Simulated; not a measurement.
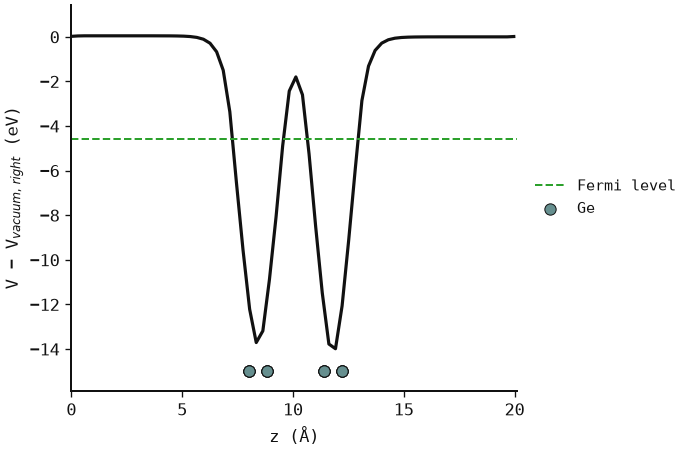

Plane-averaged electrostatic potential energy of an electron across the slab; circles at the bottom mark the heights of the atoms (positions after relaxation).

This input was run:

```
crystal:
  lattice:
    - [8.0601468051, 0.0, 0.0]
    - [-4.0300734025, 6.9802918914, 0.0]
    - [0.0, 0.0, 20.1131764426]
  atoms:
    - { symbol: Ge, position: [0.6666666667, 0.3333333333, 0.397749208] }
    - { symbol: Ge, position: [0.6666666667, 0.8333333333, 0.397749208] }
    - { symbol: Ge, position: [0.1666666667, 0.3333333333, 0.397749208] }
    - { symbol: Ge, position: [0.1666666667, 0.8333333333, 0.397749208] }
    - { symbol: Ge, position: [0.5, 0.5, 0.4386495248] }
    - { symbol: Ge, position: [0.5, 0.0, 0.4386495248] }
    - { symbol: Ge, position: [0.0, 0.5, 0.4386495248] }
    - { symbol: Ge, position: [0.0, 0.0, 0.4386495248] }
    - { symbol: Ge, position: [0.0, 0.5, 0.5613504752] }
    - { symbol: Ge, position: [0.0, 0.0, 0.5613504752] }
    - { symbol: Ge, position: [0.5, 0.5, 0.5613504752] }
    - { symbol: Ge, position: [0.5, 0.0, 0.5613504752] }
    - { symbol: Ge, position: [0.8333333333, 0.6666666667, 0.602250792] }
    - { symbol: Ge, position: [0.8333333333, 0.1666666667, 0.602250792] }
    - { symbol: Ge, position: [0.3333333333, 0.6666666667, 0.602250792] }
    - { symbol: Ge, position: [0.3333333333, 0.1666666667, 0.602250792] }
basis:
  ecutwfc: 420
kpoints:
  mp_grid: { grid: [3, 3, 1] }
hamiltonian:
  xc: pbe
  dispersion: d3bj
scf:
  occupations: { method: gaussian, width: 0.1 }
output:
  forces: true
  eigenvalues: true
  write_density: true
  write_potential: true
  elf: true
  volumetric_format: npy
relax:
  adjacent_minimum: "off"
  f_tol: 0.03
  max_steps: 70
  constraints: [{ sites: [0, 1, 2, 3, 4, 5, 6, 7] }]
efield:
  axis: 3
  dipole_correction: true
  ramp_width: 0.04
```

Command:
```bash
dft run input.yaml --threads 4 --pin off --max-ram 10240MiB --backend cpu --events-out ev --progress --plain --runs-dir out
```

Question: Read off the work function of each face.

Answer: The work function is 4.56 eV on the top face and 4.61 eV on the bottom face. The two vacuum levels nearly agree, so the slab has next to no dipole along its normal.

Question: How thick are slab and vacuum?

Answer: The outermost atoms are 4.2 Å apart, which leaves 15.9 Å of vacuum in a cell 20.1 Å high.

Cost: a run of the PBE+D3(BJ) relaxation behind this (16 atoms in its input) took 39 s (wall time) on 4 threads of Intel Xeon Platinum 8259CL (Skylake/Cascade Lake), with a peak memory of 2.1 GiB. The host was shared with other jobs. The program was a development build.
